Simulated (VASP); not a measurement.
**Geometry relaxation of Li₃BrO (part 2 of 3)**

Li₃BrO (P1, 5 atoms in the cell); Kohn-Sham DFT of a periodic cell, LDA, VASP PAW LDA potentials, minimal, no spin polarisation (VASP 6.6.1); cutoff 500 eV, 7×7×7 k-mesh, Gaussian smearing of 0.05 eV. The structure derives from an entry of the Crystallography Open Database. The settings are looser than a standard set-up, so the numbers are not reference values.

Geometry of the input (Å; fractional positions):
```
4.0560  0.0000  0.0000
0.0000  4.0560  0.0000
0.0000  0.0000  4.0560
Br 0.5073  0.4999  0.4920
O  0.0049  -0.0121  -0.0119
Li -0.0129  0.0055  0.5044
Li 0.0037  0.4945  -0.0021
Li 0.5052  -0.0023  -0.0006
```

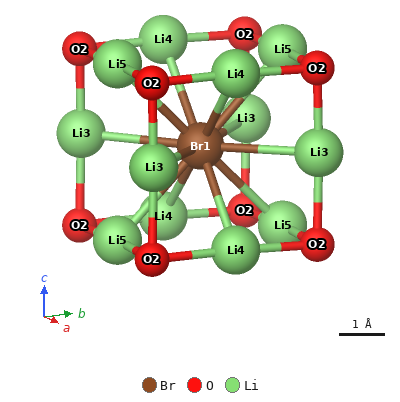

The input geometry (ball-and-stick view of the cell of the calculation, seen slightly off an axis; atoms are numbered from 1 in the order of the input).

## Parts of OUTCAR, continued
```
  Cartesian coordinates                     Fractional coordinates (reciprocal lattice)
     0.035221189  0.000000000  0.000000000     0.142857143  0.000000000  0.000000000
     0.000000000  0.035221189  0.000000000     0.000000000  0.142857143  0.000000000
     0.000000000  0.000000000  0.035221189     0.000000000  0.000000000  0.142857143

  Length of vectors
     0.035221189  0.035221189  0.035221189

  Shift w.r.t. Gamma in fractional coordinates (k-lattice)
     0.000000000  0.000000000  0.000000000

 Subroutine IBZKPT returns following result:
 ===========================================

 Found    172 irreducible k-points:

 Following reciprocal coordinates:
            Coordinates               Weight
  0.000000  0.000000  0.000000      1.000000
  0.142857  0.000000  0.000000      2.000000
  0.000000  0.142857  0.000000      2.000000
  0.000000  0.000000  0.142857      2.000000
  0.285714  0.000000  0.000000      2.000000
  0.000000  0.285714  0.000000      2.000000
  0.000000  0.000000  0.285714      2.000000
  0.428571  0.000000  0.000000      2.000000
  0.000000  0.428571  0.000000      2.000000
  0.000000  0.000000  0.428571      2.000000
  0.142857  0.142857  0.000000      2.000000
  0.000000  0.142857  0.142857      2.000000
  0.142857  0.000000  0.142857      2.000000
 -0.142857  0.142857  0.000000      2.000000
 -0.142857  0.000000  0.142857      2.000000
  0.000000 -0.142857  0.142857      2.000000
  0.285714  0.142857  0.000000      2.000000
  0.000000  0.285714  0.142857      2.000000
  0.142857  0.000000  0.285714      2.000000
 -0.142857  0.285714  0.000000      2.000000
 -0.285714  0.000000  0.142857      2.000000
  0.000000  0.142857  0.285714      2.000000
  0.000000 -0.285714  0.142857      2.000000
 -0.142857  0.000000  0.285714      2.000000
 [... further k-points ...]
   k-points           NKPTS =    172   k-points in BZ     NKDIM =    172   number of bands    NBANDS=     12
   number of dos      NEDOS =    301   number of ions     NIONS =      5
   total plane-waves  NPLWV =  27000
   dimension x,y,z NGX =    30 NGY =   30 NGZ =   30
   dimension x,y,z NGXF=    60 NGYF=   60 NGZF=   60
   ions per type =               1   1   3
   NGX,Y,Z   is equivalent  to a cutoff of  12.30, 12.30, 12.30 a.u.
   NGXF,Y,Z  is equivalent  to a cutoff of  24.59, 24.59, 24.59 a.u.
 SYSTEM =  Li3BrO
   PREC   = accura    normal or accurate (medium, high low for compatibility)
   ISTART =      0    job   : 0-new  1-cont  2-samecut
   ICHARG =      2    charge: 1-file 2-atom 10-const
   ISPIN  =      1    spin polarized calculation?
   LNONCOLLINEAR =      F non collinear calculations
   LSORBIT =      F    spin-orbit coupling
   LASPH  =      T    aspherical Exc in radial PAW
   ENCUT  =  500.0 eV  36.75 Ry    6.06 a.u.   7.40  7.40  7.40*2*pi/ulx,y,z
   NELM   =     60;   NELMIN=  2; NELMDL= -5     # of ELM steps
   EDIFF  = 0.1E-03   stopping-criterion for ELM
   LREAL  =      F    real-space projection
   EDIFFG = -.5E-02   stopping-criterion for IOM
   NSW    =     60    number of steps for IOM
   IBRION =      1    ionic relax: 0-MD 1-quasi-New 2-CG
   NFREE  =      0    steps in history (QN), initial steepest desc. (CG)
   ISIF   =      2    stress and relaxation
   ISYM   =      2    0-nonsym 1-usesym 2-fastsym
   POTIM  = 0.5000    time-step for ionic-motion
   TEBEG  =    0.0;   TEEND  =   0.0 temperature during run
   PSTRESS=    0.0 pullay stress
   NELECT =      16.0000    total number of electrons
   NUPDOWN=      -1.0000    fix difference up-down
   EMIN   =  10.00;   EMAX   =-10.00  energy-range for DOS
   EFERMI =   0.00;   METHOD = LEGACY
   ISMEAR =     0;   SIGMA  =   0.05  broadening in eV -4-tet -1-fermi 0-gaus
   EFERMI_NEDOS =   21; number of points for ismear=-14 and -15
   IALGO  =     68    algorithm
   IMIX   =      4    mixing-type and parameters
     AMIX     =   0.40;   BMIX     =  1.00
     AMIX_MAG =   1.60;   BMIX_MAG =  1.00
  volume/ion in A,a.u.               =      13.35        90.06
  Fermi-wavevector in a.u.,A,eV,Ry     =   1.017069  1.921981 14.074252  1.034428
  Thomas-Fermi vector in A             =   2.150448
   LORBIT       =      0    0 simple, 1 ext, 2 COOP (PROOUT), +10 PAW based schemes
   GGA     = CA    functional components
   LHFCALC =     F    Hartree Fock is set to
   AEXX    =    0.0000 exact exchange contribution
   IVDW    =     0    specifies the selected vdW correction
   LEPSILON=     F    determine dielectric tensor
   LRPA    =     F    only Hartree local field effects (RPA)
 quasi-Newton-method for relaxation of ions
 non-spin polarized calculation
 RMM-DIIS sequential band-by-band and
 Gauss-broadening in eV      SIGMA  =   0.05
  energy-cutoff  :      500.00
  volume of cell :       66.73
 maximum number of plane-waves:      1743
 NGX is ok and might be reduce to    30
   NGX = 15   NGY = 15   NGZ = 15

--------------------------------------- Ionic step        1  -------------------------------------------

 number of electron      16.0000003 magnetization

 Free energy of the ion-electron system (eV)
  ---------------------------------------------------
  ext. energy  EPLUGINS =         0.00000000
  ---------------------------------------------------
  free energy    TOTEN  =       -22.71388450 eV

  energy without entropy =      -22.71388450  energy(sigma->0) =      -22.71388450

------------------------ aborting loop because EDIFF is reached ----------------------------------------

  FORCE on cell =-STRESS in cart. coord.  units (eV):
  Direction    XX          YY          ZZ          XY          YZ          ZX
  --------------------------------------------------------------------------------------
  -------------------------------------------------------------------------------------
  Total       -2.4357915     -2.4360462     -2.3437180      0.0115461     -0.0048059      0.0004103
  in kB      -58.4866639    -58.4927790    -56.2758539      0.2772380     -0.1153962      0.0098514
  external PRESSURE =     -57.7517656 kB  Pullay stress =       0.0000000 kB

 VOLUME and BASIS-vectors are now :
 -----------------------------------------------------------------------------
  energy-cutoff  :      500.00
  volume of cell :       66.73
      direct lattice vectors                 reciprocal lattice vectors
     4.056000000  0.000000000  0.000000000     0.246548323  0.000000000  0.000000000
     0.000000000  4.056000000  0.000000000     0.000000000  0.246548323  0.000000000
     0.000000000  0.000000000  4.056000000     0.000000000  0.000000000  0.246548323

 POSITION                                       TOTAL-FORCE (eV/Angst)
 -----------------------------------------------------------------------------------
      2.05763      2.02741      1.99562        -0.012561     -0.084901     -0.021254
      0.01979      4.00672      4.00778        -0.064428      0.228213      0.185764
      4.00356      0.02226      2.04579         0.121941     -0.107434     -0.115014
      0.01488      2.00585      4.04764         0.023575      0.025819     -0.020330
      2.04904      4.04656      4.05362        -0.068528     -0.061697     -0.029166
 -----------------------------------------------------------------------------------
    total drift:                                0.000780      0.001377      0.000315

  FREE ENERGIE OF THE ION-ELECTRON SYSTEM (eV)
  ---------------------------------------------------
  free  energy   TOTEN  =       -22.7138845007 eV

  energy  without entropy=      -22.7138845007  energy(sigma->0) =      -22.71388450

--------------------------------------- Ionic step        2  -------------------------------------------

 number of electron      16.0000007 magnetization

------------------------ aborting loop because EDIFF is reached ----------------------------------------

  FORCE on cell =-STRESS in cart. coord.  units (eV):
  Direction    XX          YY          ZZ          XY          YZ          ZX
  --------------------------------------------------------------------------------------
  -------------------------------------------------------------------------------------
  Total       -2.4418086     -2.4455622     -2.3854493      0.0079367     -0.0030092     -0.0008072
  in kB      -58.6311436    -58.7212730    -57.2778796      0.1905717     -0.0722544     -0.0193810
  external PRESSURE =     -58.2100987 kB  Pullay stress =       0.0000000 kB

 VOLUME and BASIS-vectors are now :
 -----------------------------------------------------------------------------
  energy-cutoff  :      500.00
  volume of cell :       66.73
      direct lattice vectors                 reciprocal lattice vectors
     4.056000000  0.000000000  0.000000000     0.246548323  0.000000000  0.000000000
     0.000000000  4.056000000  0.000000000     0.000000000  0.246548323  0.000000000
     0.000000000  0.000000000  4.056000000     0.000000000  0.000000000  0.246548323

 POSITION                                       TOTAL-FORCE (eV/Angst)
 -----------------------------------------------------------------------------------
      2.05763      2.02741      1.99562        -0.019829     -0.067813     -0.009826
      0.01668      4.01773      4.01674        -0.044297      0.168390      0.136211
      4.00944      0.01708      2.04025         0.106078     -0.085197     -0.090869
      0.01602      2.00710      4.04666         0.014271      0.026753     -0.013690
      2.04573      4.04358      4.05222        -0.056223     -0.042133     -0.021825
 -----------------------------------------------------------------------------------
    total drift:                                0.000938     -0.000730      0.000442

  FREE ENERGIE OF THE ION-ELECTRON SYSTEM (eV)
  ---------------------------------------------------
  free  energy   TOTEN  =       -22.7198743590 eV

  energy  without entropy=      -22.7198743590  energy(sigma->0) =      -22.71987436

--------------------------------------- Ionic step        3  -------------------------------------------

 number of electron      15.9999995 magnetization

------------------------ aborting loop because EDIFF is reached ----------------------------------------

  FORCE on cell =-STRESS in cart. coord.  units (eV):
  Direction    XX          YY          ZZ          XY          YZ          ZX
  --------------------------------------------------------------------------------------
  -------------------------------------------------------------------------------------
  Total       -2.3817412     -2.3798938     -2.3821414      0.0023548     -0.0018280     -0.0027224
  in kB      -57.1888440    -57.1444848    -57.1984522      0.0565414     -0.0438938     -0.0653681
  external PRESSURE =     -57.1772603 kB  Pullay stress =       0.0000000 kB

 VOLUME and BASIS-vectors are now :
 -----------------------------------------------------------------------------
  energy-cutoff  :      500.00
  volume of cell :       66.73
      direct lattice vectors                 reciprocal lattice vectors
     4.056000000  0.000000000  0.000000000     0.246548323  0.000000000  0.000000000
     0.000000000  4.056000000  0.000000000     0.000000000  0.246548323  0.000000000
     0.000000000  0.000000000  4.056000000     0.000000000  0.000000000  0.246548323

 POSITION                                       TOTAL-FORCE (eV/Angst)
 -----------------------------------------------------------------------------------
      2.05763      2.02741      1.99562        -0.037076     -0.012988      0.030029
      0.00816      4.05012      4.04294         0.009809     -0.004887     -0.010037
      4.02985      0.00069      2.02276         0.053023     -0.016944     -0.022180
      0.01876      2.01224      4.04403        -0.013130      0.020439      0.004036
      2.03492      4.03548      4.04802        -0.012626      0.014379     -0.001848
 -----------------------------------------------------------------------------------
    total drift:                               -0.000807      0.004439      0.007599

  FREE ENERGIE OF THE ION-ELECTRON SYSTEM (eV)
  ---------------------------------------------------
  free  energy   TOTEN  =       -22.7282131927 eV

  energy  without entropy=      -22.7282131927  energy(sigma->0) =      -22.72821319

[... ionic steps 4 to 23 ...]

--------------------------------------- Ionic step       24  -------------------------------------------

 number of electron      16.0000001 magnetization

------------------------ aborting loop because EDIFF is reached ----------------------------------------

  FORCE on cell =-STRESS in cart. coord.  units (eV):
  Direction    XX          YY          ZZ          XY          YZ          ZX
  --------------------------------------------------------------------------------------
  -------------------------------------------------------------------------------------
  Total       -2.4374739     -2.4369196     -2.4375814      0.0002086     -0.0001757     -0.0005745
  in kB      -58.5270607    -58.5137509    -58.5296423      0.0050094     -0.0042198     -0.0137944
  external PRESSURE =     -58.5234847 kB  Pullay stress =       0.0000000 kB

 VOLUME and BASIS-vectors are now :
 -----------------------------------------------------------------------------
  energy-cutoff  :      500.00
  volume of cell :       66.73
      direct lattice vectors                 reciprocal lattice vectors
     4.056000000  0.000000000  0.000000000     0.246548323  0.000000000  0.000000000
     0.000000000  4.056000000  0.000000000     0.000000000  0.246548323  0.000000000
     0.000000000  0.000000000  4.056000000     0.000000000  0.000000000  0.246548323

 POSITION                                       TOTAL-FORCE (eV/Angst)
 -----------------------------------------------------------------------------------
      2.05763      2.02741      1.99562        -0.014198     -0.004641      0.011730
      0.02176      4.05278      4.03018         0.000471     -0.000871     -0.001788
      4.07401     -0.00488      2.00460         0.004709      0.002078     -0.002940
      0.01759      2.02343      4.03319         0.005342      0.001655     -0.003539
      2.04652      4.05132      4.03314         0.003677      0.001779     -0.003463
 -----------------------------------------------------------------------------------
    total drift:                               -0.002311     -0.001039      0.001041

  FREE ENERGIE OF THE ION-ELECTRON SYSTEM (eV)
  ---------------------------------------------------
  free  energy   TOTEN  =       -22.7301385074 eV

  energy  without entropy=      -22.7301385074  energy(sigma->0) =      -22.73013851

--------------------------------------- Ionic step       25  -------------------------------------------

 number of electron      16.0000001 magnetization

------------------------ aborting loop because EDIFF is reached ----------------------------------------

  FORCE on cell =-STRESS in cart. coord.  units (eV):
  Direction    XX          YY          ZZ          XY          YZ          ZX
  --------------------------------------------------------------------------------------
  -------------------------------------------------------------------------------------
  Total       -2.4376417     -2.4369998     -2.4377556      0.0001749     -0.0001511     -0.0004956
  in kB      -58.5310898    -58.5156779    -58.5338246      0.0041998     -0.0036271     -0.0118993
  external PRESSURE =     -58.5268641 kB  Pullay stress =       0.0000000 kB

 VOLUME and BASIS-vectors are now :
 -----------------------------------------------------------------------------
  energy-cutoff  :      500.00
  volume of cell :       66.73
      direct lattice vectors                 reciprocal lattice vectors
     4.056000000  0.000000000  0.000000000     0.246548323  0.000000000  0.000000000
     0.000000000  4.056000000  0.000000000     0.000000000  0.246548323  0.000000000
     0.000000000  0.000000000  4.056000000     0.000000000  0.000000000  0.246548323

 POSITION                                       TOTAL-FORCE (eV/Angst)
```

Cost: the LDA relaxation behind this (5 atoms in its input) took 7.1 min on one MPI rank of Intel Xeon 6975P-C (Granite Rapids). Command: `mpirun -np 1 vasp_std > vasp.out`. The host was shared with other jobs, which can slow a run.
